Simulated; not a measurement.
Crystal: CoN, the geometry relaxed with DFT PBE, scalar-relativistic, plane waves, PAW.

```cif
data_structure
_symmetry_space_group_name_H-M 'P 1'
_symmetry_Int_Tables_number 1
_cell_length_a 4.2480
_cell_length_b 4.2480
_cell_length_c 4.2480
_cell_angle_alpha 90.000
_cell_angle_beta 90.000
_cell_angle_gamma 90.000
_cell_volume 76.66
loop_
_atom_site_label
_atom_site_type_symbol
_atom_site_fract_x
_atom_site_fract_y
_atom_site_fract_z
_atom_site_occupancy
Co1 Co 0.00000 0.00000 0.00000 1
N1 N 0.25000 0.25000 0.75000 1
Co2 Co 0.00000 0.50000 0.50000 1
N2 N 0.25000 0.75000 0.25000 1
Co3 Co 0.50000 0.00000 0.50000 1
N3 N 0.75000 0.25000 0.25000 1
Co4 Co 0.50000 0.50000 0.00000 1
N4 N 0.75000 0.75000 0.75000 1
```

> What does its first Brillouin zone look like, and which path through it is standard?

It has a face-centred cubic lattice (cF; extended symbol cF2). The zone is a truncated octahedron in its combinatorial type: 14 faces (6 with 4 edges, 8 with 6 edges), 36 edges, 24 vertices. Path: Γ–X–U | K–Γ–L–W–X.

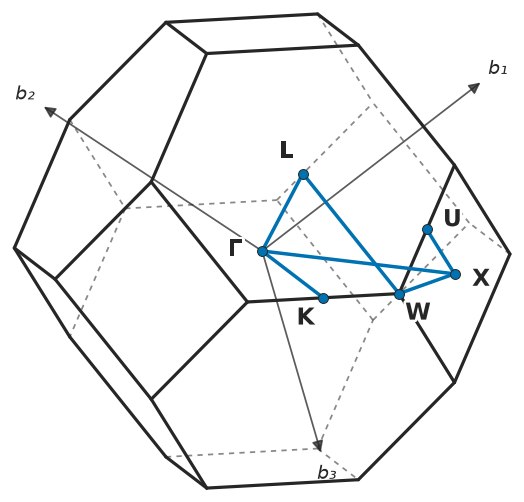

Labels and path follow the convention of Hinuma et al. (2017), as computed by seekpath; the arrows show the directions of the reciprocal primitive vectors b₁, b₂, b₃, in which coordinates are given; lengths include the factor 2π.

```csv
point,k₁,k₂,k₃,length of k (1/Å)
Γ,0,0,0,0.000
X,1/2,0,1/2,1.479
L,1/2,1/2,1/2,1.281
W,1/2,1/4,3/4,1.654
K,3/8,3/8,3/4,1.569
U,5/8,1/4,5/8,1.569
```

Run time: a run of the PBE cell relaxation behind this (2 atoms in its input) took 45 s of wall time on one thread of Arm Neoverse V1. Launch command: `dft run input.yaml --threads 1 --pin off --max-ram 2560MiB --backend cpu --events-out ev --progress --plain --runs-dir out`. The host was shared with other jobs. The program was a development build.
